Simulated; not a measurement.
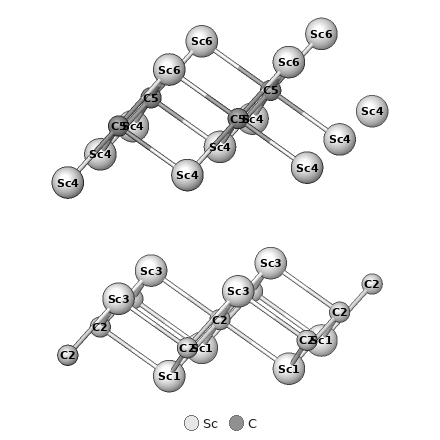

The system is a bilayer of two Sc₂C sheets (1T type) (6 atoms in the cell); the picture shows the reference structure; the lower layer is drawn fainter. The upper layer of a bilayer is slid along a line and lifted, both layers rigid. The first coordinate is: slide of the upper layer along the long diagonal of the hexagonal surface cell, from Sc4 above Sc3; the second: distance between the facing planes of atoms. Grid: 9 × 6 points. Points are written as (first, second). Energies are in mJ/m², from the lowest grid point. These are results of DFT PBE+D3(BJ), scalar-relativistic, plane waves, PAW, not measurements. Settings: cutoff 420 eV, k-mesh 12×12×1, gaussian smearing 0.1 eV, no spin polarisation.

Its coordinates:

```
CELL_PARAMETERS angstrom
3.28420 0.00000 0.00000
-1.64210 2.84420 0.00000
0.00000 0.00000 22.37575
ATOMIC_POSITIONS crystal
Sc 0.33333 0.66667 0.20111
C 0.00000 0.00000 0.25559
Sc 0.66667 0.33333 0.31006
Sc 0.00000 0.00000 0.46648
C 0.66667 0.33333 0.52096
Sc 0.33333 0.66667 0.57543
```

Range: slide of the upper layer along the long diagonal of the hexagonal surface cell from 0.00 to 5.06 Å; distance between the facing planes of atoms from 3.50 to 5.30 Å.

Q: What will the energy surface look like?

A: The lowest grid point is at (1.90 Å, 3.50 Å). It lies at the edge of the scanned range, so the true minimum may lie outside. The highest grid point, (0.00 Å, 5.30 Å), lies 1718 mJ/m² above the lowest.

```
second ↓, first →  0.00  0.63  1.26  1.90  2.53  3.16  3.79  4.42  5.06
             5.30  1718  1717  1715  1714  1715  1716  1716  1716  1717
             4.70  1248  1246  1240  1237  1239  1243  1244  1244  1246
             4.30   863   857   845   839   844   852   854   855   859
             4.02   578   568   547   536   545   557   561   563   571
             3.77   335   319   284   267   280   300   305   309   325
             3.50   118    90    27     0    21    57    69    76   101
```

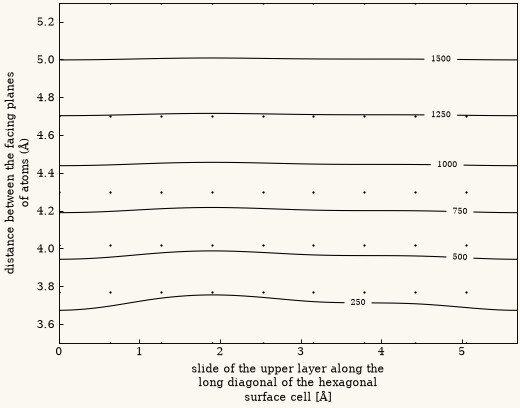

The picture shows contour lines labelled in mJ/m², dots at the grid points. Between grid points the surface is interpolated.

The whole map (54 points run) took 14 min on 1 thread of Arm Neoverse V2 (shared host).
